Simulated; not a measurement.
**WO₂: single-point calculation (part 2 of 2)**

Continued. System: WO₂ (slab, 30 atoms in the cell). Method: DFT PBE, scalar-relativistic, plane waves, PAW, no spin polarisation; cutoff 420 eV, 13×7×1 k-mesh, Gaussian smearing of 0.1 eV. The structure derives from a Materials Project entry. It belongs to a series of runs on one base structure; here: repeats removed: -2.

### Output, continued
```
--- Forces (eV/Å), atoms counted from 1 ---
  atom   1  W      0.00000000    -0.72778049     1.98556672
  atom   2  O      0.00000000     0.00082443    -0.79305206
  atom   3  O      0.00000000     0.59381258    -1.33661645
  atom   4  W      0.00000000     0.19482186     0.10654283
  atom   5  O      0.00000000    -0.02981806     0.02836739
  atom   6  O      0.00000000    -0.00365525     0.00668366
  atom   7  W      0.00000000    -0.10236056    -0.05950194
  atom   8  O      0.00000000     0.05000825     0.07809524
  atom   9  O      0.00000000     0.04787049    -0.03501659
  atom  10  W      0.00000000    -0.00362979    -0.00398622
  atom  11  O      0.00000000    -0.02221316     0.03124212
  atom  12  O      0.00000000    -0.03147911    -0.00819647
  atom  13  W      0.00000000     0.00928706    -0.02317751
  atom  14  O      0.00000000     0.03794214     0.05477788
  atom  15  O      0.00000000     0.03125638    -0.00928095
  atom  16  W      0.00000000    -0.01663263    -0.04856774
  atom  17  O      0.00000000    -0.04450571     0.06093555
  atom  18  O      0.00000000    -0.02159434    -0.03600333
  atom  19  W      0.00000000    -0.00137900     0.02344154
  atom  20  O      0.00000000    -0.00921606    -0.00115108
  atom  21  O      0.00000000     0.07228639    -0.06899294
  atom  22  W      0.00000000     0.01178066     0.01805924
  atom  23  O      0.00000000    -0.19266361     0.05826620
  atom  24  O      0.00000000    -0.03914925    -0.12778318
  atom  25  W      0.00000000     0.31152997     0.97678150
  atom  26  O      0.00000000    -1.19867421    -1.78599031
  atom  27  O      0.00000000    -0.13009968    -1.04741414
  atom  28  W      0.00000000     2.13330559     9.47450680
  atom  29  O      0.00000000     2.42144578    -3.61440714
  atom  30  O      0.00000000    -3.34132317    -3.90416599
  max |Σ_I F_I| component: 3.74e-5 eV/Å
--- Stress (GPa, compression-positive) ---
        0.711314       0.000000       0.000000
        0.000000      -2.437865       0.271105
        0.000000       0.271105      -3.068845
  P = ⅓ Tr σ = -1.5985 GPa (-15.985 kbar)
--- Band table (eV; the first three rows and the last of 28) ---
  k-point 0: bands = ["-69.1104", "-68.9893", "-68.9803", "-68.9757", "-68.9704", "-68.9690", "-68.9586", "-68.9575", "-68.5183", "-68.4750", "-33.5550", "-33.4369", "-33.4308", "-33.4289", "-33.4216", "-33.4128", "-33.4124", "-33.3860", "-33.3681", "-33.3041", "-33.2896", "-33.2866", "-33.2827", "-33.2784", "-33.2699", "-33.2694", "-33.0242", "-32.8227", "-32.7442", "-32.7024", "-32.6639", "-32.6546", "-32.6529", "-32.6504", "-32.6443", "-32.6402", "-32.6322", "-32.6221", "-32.2793", "-31.9869", "-14.7150", "-14.6213", "-14.4448", "-14.2065", "-13.9336", "-13.7940", "-13.7443", "-13.6948", "-13.6697", "-13.4148", "-13.3298", "-13.2680", "-13.1783", "-13.0801", "-13.0367", "-12.9419", "-12.9261", "-12.8462", "-10.6149", "-9.5228", "-3.0828", "-2.8567", "-2.5773", "-2.4989", "-2.3932", "-2.1307", "-2.0326", "-1.8118", "-1.7094", "-1.5356", "-1.4451", "-1.2540", "-1.2002", "-0.7655", "-0.5928", "-0.4574", "-0.2278", "-0.1547", "0.0091", "0.2775", "0.4168", "0.4247", "0.6299", "0.6797", "0.8487", "0.9253", "0.9301", "0.9727", "0.9880", "1.0414", "1.0518", "1.0925", "1.1150", "1.5163", "1.7651", "1.8584", "2.2730", "2.3395", "2.4494", "2.4819", "2.5305", "2.5575", "2.5704", "2.5741", "2.6076", "2.7055", "2.7512", "2.8780", "2.9024", "3.0592", "3.0967", "3.2442", "3.2681", "3.4280", "3.4752", "3.5252", "3.6105", "3.6947", "3.7885", "3.9265", "4.0310", "4.1926", "4.2464", "4.3736", "4.3918", "4.8816", "4.9731", "5.7690", "5.7774", "5.9817", "6.3049", "6.4541", "6.5145", "6.7685", "7.2494", "7.4712", "7.8443", "7.8563", "7.8645", "8.0047", "8.0347", "8.2542", "8.2908", "8.4018", "8.5004", "8.5292", "8.6963", "8.9333", "9.4190", "9.4952", "9.8102", "9.9433", "10.0806", "10.1971", "10.3095", "10.3114", "10.5588", "10.6446", "10.9118", "11.1070"]
  k-point 1: bands = ["-69.1104", "-68.9893", "-68.9803", "-68.9757", "-68.9704", "-68.9690", "-68.9586", "-68.9575", "-68.5183", "-68.4750", "-33.5552", "-33.4376", "-33.4314", "-33.4299", "-33.4223", "-33.4133", "-33.4126", "-33.3864", "-33.3678", "-33.3040", "-33.2893", "-33.2864", "-33.2822", "-33.2780", "-33.2693", "-33.2687", "-33.0242", "-32.8226", "-32.7441", "-32.7024", "-32.6635", "-32.6546", "-32.6523", "-32.6503", "-32.6444", "-32.6403", "-32.6328", "-32.6222", "-32.2793", "-31.9869", "-14.6465", "-14.5700", "-14.4212", "-14.2218", "-13.9957", "-13.8066", "-13.7376", "-13.7104", "-13.6546", "-13.4077", "-13.3458", "-13.2647", "-13.1834", "-13.1022", "-13.0347", "-12.9661", "-12.9391", "-12.8616", "-10.6076", "-9.5357", "-2.9666", "-2.8822", "-2.7028", "-2.5020", "-2.3172", "-2.2241", "-1.9331", "-1.8612", "-1.5801", "-1.4429", "-1.3875", "-1.2521", "-1.0928", "-0.6900", "-0.5448", "-0.4735", "-0.1732", "-0.1016", "0.0630", "0.2915", "0.3742", "0.5774", "0.6584", "0.6813", "0.8444", "0.9191", "0.9236", "0.9689", "0.9841", "1.0398", "1.0506", "1.1130", "1.2302", "1.5163", "1.8204", "1.8572", "2.0132", "2.1461", "2.2260", "2.3044", "2.3690", "2.4832", "2.5249", "2.5551", "2.5656", "2.6213", "2.7735", "2.7830", "2.9270", "2.9415", "3.0796", "3.1462", "3.1620", "3.3348", "3.4455", "3.5382", "3.6049", "3.6537", "3.7915", "3.9278", "4.0108", "4.1883", "4.2376", "4.3685", "4.3863", "4.8849", "4.9714", "5.7683", "5.8325", "6.1814", "6.3390", "6.5103", "6.5391", "6.9588", "7.3500", "7.5624", "7.8513", "7.8634", "7.9890", "8.0098", "8.0409", "8.2657", "8.2865", "8.4722", "8.5089", "8.5245", "8.6968", "8.9390", "9.3534", "9.4983", "9.6711", "9.9603", "10.0523", "10.1856", "10.3100", "10.4590", "10.5642", "10.8300", "10.9215", "11.1233"]
  k-point 2: bands = ["-69.1104", "-68.9892", "-68.9803", "-68.9756", "-68.9702", "-68.9693", "-68.9586", "-68.9575", "-68.5183", "-68.4750", "-33.5558", "-33.4391", "-33.4329", "-33.4321", "-33.4240", "-33.4142", "-33.4134", "-33.3871", "-33.3670", "-33.3040", "-33.2887", "-33.2861", "-33.2810", "-33.2770", "-33.2676", "-33.2672", "-33.0242", "-32.8224", "-32.7440", "-32.7023", "-32.6627", "-32.6547", "-32.6508", "-32.6501", "-32.6450", "-32.6404", "-32.6344", "-32.6224", "-32.2793", "-31.9869", "-14.4594", "-14.4229", "-14.3480", "-14.2359", "-14.0920", "-13.9365", "-13.8014", "-13.7058", "-13.6581", "-13.4056", "-13.3509", "-13.2843", "-13.1929", "-13.1431", "-13.0558", "-12.9816", "-12.9640", "-12.8831", "-10.5922", "-9.5639", "-2.8506", "-2.8400", "-2.6739", "-2.6390", "-2.3951", "-2.2281", "-1.9186", "-1.8695", "-1.4321", "-1.2504", "-1.1847", "-1.0265", "-0.7495", "-0.5327", "-0.4581", "-0.3551", "-0.0719", "-0.0111", "0.1643", "0.3811", "0.5183", "0.5818", "0.7062", "0.8344", "0.9051", "0.9101", "0.9571", "0.9772", "0.9944", "1.0348", "1.0489", "1.1085", "1.2891", "1.3931", "1.4780", "1.5173", "1.5806", "1.7993", "1.8558", "1.9541", "2.1125", "2.3332", "2.4502", "2.4850", "2.5168", "2.6040", "2.7362", "2.7387", "2.8672", "2.8682", "2.9558", "2.9750", "3.0300", "3.0416", "3.2027", "3.5460", "3.6198", "3.6742", "3.8803", "3.8999", "4.0062", "4.1701", "4.2258", "4.3628", "4.3817", "4.8921", "4.9575", "5.7231", "5.9701", "6.1253", "6.4905", "6.5026", "7.0826", "7.3379", "7.5575", "7.8679", "7.8796", "7.8879", "8.0244", "8.0508", "8.2486", "8.2644", "8.3023", "8.5121", "8.5281", "8.5841", "8.6973", "8.8684", "9.0766", "9.1977", "9.5048", "9.7884", "10.3068", "10.3810", "10.3924", "10.5379", "10.7091", "10.9545", "11.1217", "11.1314"]
  k-point 27: bands = ["-69.0391", "-68.9174", "-68.9085", "-68.9038", "-68.8980", "-68.8979", "-68.8868", "-68.8854", "-68.4499", "-68.4028", "-33.8098", "-33.7359", "-33.7253", "-33.7244", "-33.7224", "-33.7140", "-33.7107", "-33.6980", "-33.4442", "-33.3368", "-33.3131", "-33.3054", "-33.2980", "-33.2917", "-33.2911", "-33.2804", "-33.2674", "-33.2034", "-33.1137", "-33.1091", "-33.1050", "-33.1000", "-33.0981", "-33.0968", "-33.0962", "-32.9922", "-32.9111", "-32.6869", "-32.5933", "-32.4711", "-13.7680", "-13.7229", "-13.6952", "-13.6630", "-13.5852", "-13.5454", "-13.4407", "-13.3931", "-13.3099", "-13.0680", "-12.9715", "-12.9384", "-12.8074", "-12.7701", "-12.6750", "-12.6305", "-12.5933", "-12.5471", "-10.2233", "-9.0725", "-2.1628", "-2.1358", "-2.0551", "-2.0172", "-1.9703", "-1.9450", "-1.9187", "-1.8746", "-1.7915", "-1.7239", "-1.6997", "-1.6038", "-1.5375", "-1.4420", "-1.3598", "-1.2564", "-1.1315", "-1.0193", "-0.9713", "-0.8305", "-0.6419", "-0.5532", "-0.4110", "-0.3508", "-0.1916", "-0.1340", "0.0564", "0.0977", "0.1508", "0.1980", "0.5478", "0.6050", "0.9676", "1.0239", "1.1600", "1.2180", "1.3899", "1.4600", "1.5553", "1.6264", "1.7544", "1.8115", "1.8770", "1.9370", "1.9517", "2.1690", "2.3153", "2.3639", "2.4405", "2.5186", "2.5824", "2.6134", "2.7175", "2.7297", "3.1301", "3.4290", "3.9692", "4.9507", "5.0806", "5.2488", "5.3259", "5.4138", "5.4657", "5.6398", "5.7429", "5.7672", "5.9378", "6.0610", "6.1754", "6.6356", "6.9659", "7.0525", "7.2171", "7.4060", "7.4796", "7.6952", "7.7550", "7.9107", "7.9712", "8.1406", "8.4815", "8.8088", "8.9724", "10.1261", "10.1775", "10.3096", "10.3280", "10.3388", "10.3905", "10.4494", "10.4853", "10.6057", "10.6290", "10.6975", "10.7784", "11.0905", "11.1613", "11.2857", "11.6970", "11.7653"]
```

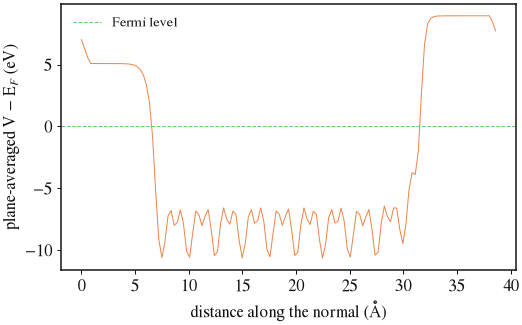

Fig. 1: Plane average of the electrostatic potential energy of an electron across the cell, from the Fermi level. The vacuum level lies 8.94 eV above the Fermi level on the upper side and 5.08 eV on the lower.

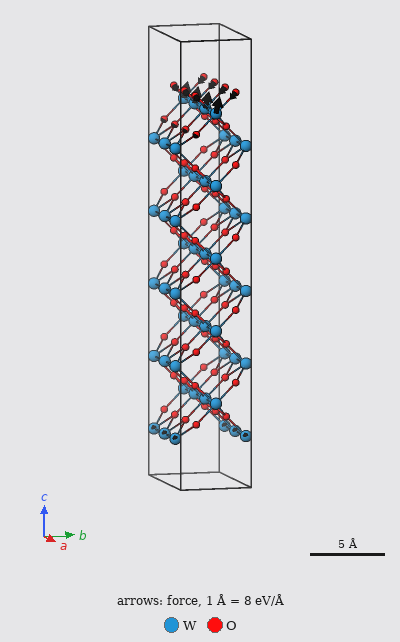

Fig. 2: Forces on the atoms as black arrows (ball-and-stick view of the 3 × 1 repeat of the cell, with the vacuum cut short, seen slightly off an axis); the smallest are left out. The largest act on W28 (9.71 eV/Å); O30 (5.14 eV/Å); O29 (4.35 eV/Å). Atoms are counted from 1 in the order of the input and aren't labelled in the picture. The geometry is not a stationary point of this energy.

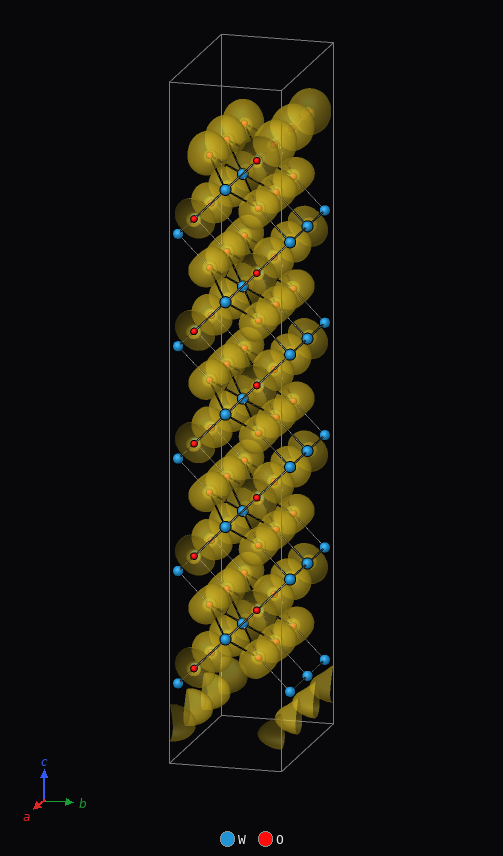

Fig. 3: Isosurface of the electron localisation function at 0.65 (yellow), seen slightly off an axis. Only the valence region is drawn (cores and ρ < 0.01 e/Å³ removed). Sticks mark near contacts. Values along the shortest contacts: W–O (1.98 Å): the ELF peaks at about 0.85 in the valence shell of O, 0.6 Å from its nucleus, and drops to about 0.20 between the two atoms (no shared pair; the contact is polar). W–W (2.70 Å): the ELF is about 0.40 at the midpoint; no localised pair between them. The fields are those of the smooth PAW valence density.

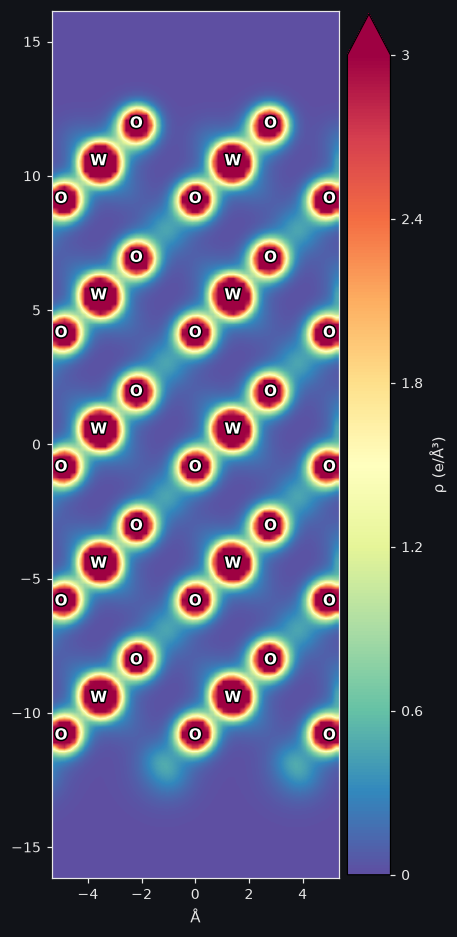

Fig. 4: Valence charge density (pseudo) on the (100) plane of the calculation cell, a cut from vacuum to vacuum. Atoms in the plane: O and W. W–O (1.98 Å): ρ is about 0.88 e/Å³ halfway. The density dies away to nearly zero in the vacuum.

Time and hardware: the PBE single point behind this (30 atoms in its input) needed 3 min (wall time) on 2 threads of Intel Xeon Platinum 8375C (Ice Lake), with a peak memory of 2.3 GiB. Command: `dft run input.yaml --threads 2 --pin off --max-ram 5120MiB --backend cpu --events-out ev --progress --plain --runs-dir out`. The host was shared with other jobs. The program was a development build.
